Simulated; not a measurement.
System: LiO (space group P4/mmm).

Calculation: all-electron LAPW DFT, no spin polarisation; energies at scaled volumes of the given cell, shape and fractions fixed, counted from the fit's minimum, third-order Birch-Murnaghan fit. All runs: no spin polarisation.

```csv
setting,value
k mesh,10×10×12
occupations,Fermi–Dirac
smearing width,0.05 eV
potentials,"all electron LAPW, scalar relativistic"
```

Describe the result: the pressure against volume, with one curve for each functional. The cases: r2SCAN; PBEsol.

The fitted equilibrium volumes, smallest first, are PBEsol 7.155, r2SCAN 7.166 Å³/atom. The fitted bulk moduli, smallest first, are PBEsol 106.1, r2SCAN 109.0 GPa. For r2SCAN, the pressure falls from 0.22 GPa at volume 7.1516 Å³/atom to −10.03 GPa at 8.0646 Å³/atom, and changes sign near 7.17 Å³/atom. For PBEsol, the pressure falls from 0.03 GPa at volume 7.1516 Å³/atom to −9.83 GPa at 8.0646 Å³/atom.

r2SCAN:
```csv
volume (Å³/atom),pressure (GPa)
7.1516,0.22
7.3038,-1.99
7.4560,-3.97
7.6081,-5.75
7.7603,-7.33
7.9125,-8.75
8.0646,-10.03
```

PBEsol:
```csv
volume (Å³/atom),pressure (GPa)
7.1516,0.03
7.3038,-2.10
7.4560,-4.00
7.6081,-5.71
7.7603,-7.24
7.9125,-8.61
8.0646,-9.83
```

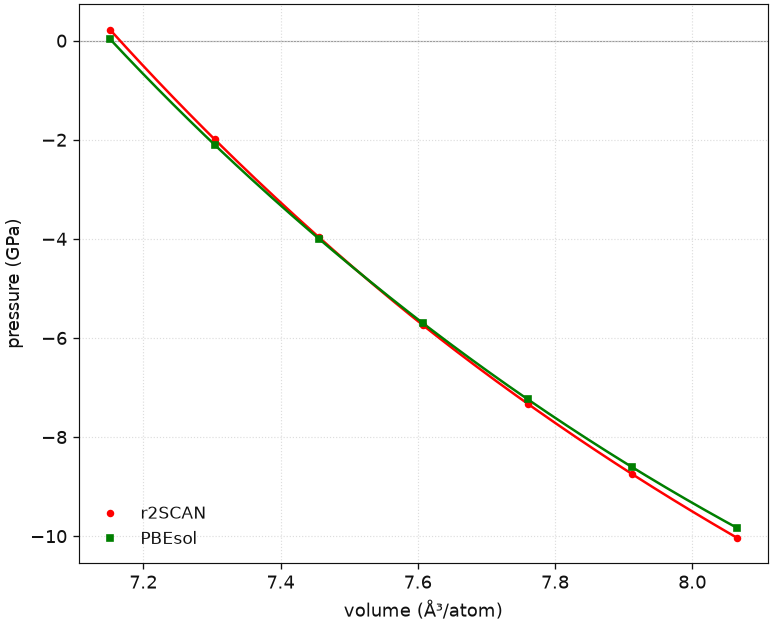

Keep in mind: the fit and the printed pressures may not fully agree, or the minimum may lie near the end of the range; the atomic fractions, and in a volume scan the shape, are frozen while scaling, which makes layered, chain and framework solids too stiff.

Wall times with 2 atoms in the input: PBEsol equation of state, 6.1 min; r2SCAN equation of state, 7.7 min. They ran on one thread of Intel Xeon at 2.5 GHz (Skylake/Cascade Lake). This isn't a like-for-like benchmark. The hosts were shared, so the times are rough. The program was a development build.
